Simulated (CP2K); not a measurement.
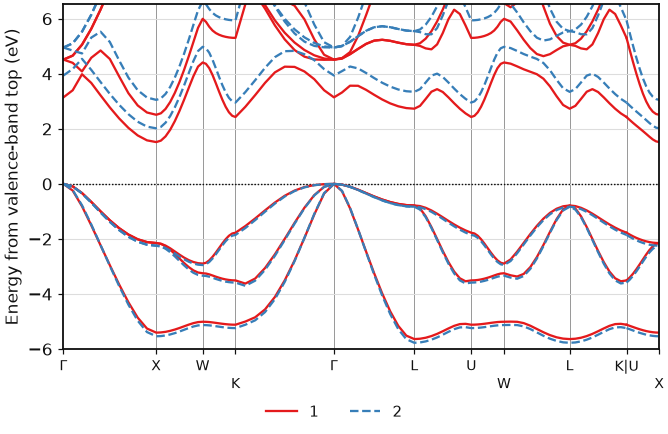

Band structures of zincblende AlP, space group F-43m (No. 216), 2 atoms in the primitive cell (cubic a = 5.451 Å), by two methods on the same cell. Each is counted from its own valence-band top.

**Which curve is which? The methods: LDA, r2SCAN.**

1 is LDA; 2 is r2SCAN. LDA gives a gap of 1.52 eV along the path and r2SCAN gives a gap of 2.02 eV along the path.

Settings. LDA: GTH_POTENTIALS P GTH-PADE-q5, Al GTH-PADE-q3; TZVP-MOLOPT-PBE-GTH basis, no spin polarisation, no spin-orbit coupling, 8×8×8 k mesh, Fermi-Dirac smearing of 0.05 eV (CP2K). r2SCAN: POTENTIAL_UZH P GTH-SCAN-q5, Al GTH-SCAN-q3; TZVP-MOLOPT-SCAN-GTH basis, no spin polarisation, no spin-orbit coupling, 8×8×8 k mesh, Fermi-Dirac smearing of 0.01 eV (CP2K 2026.2).

The basis of atomic orbitals isn't converged, which shifts gaps and empty levels. LDA, GGA and most meta-GGA functionals understate gaps.

Wall time of the runs with 2 atoms in the input: LDA band structure, 20 s on one thread of Arm Neoverse V2; r2SCAN band structure, 47 s on 2 threads of Arm Neoverse N1. Each time covers all that its run computed. The hosts were shared with other jobs.
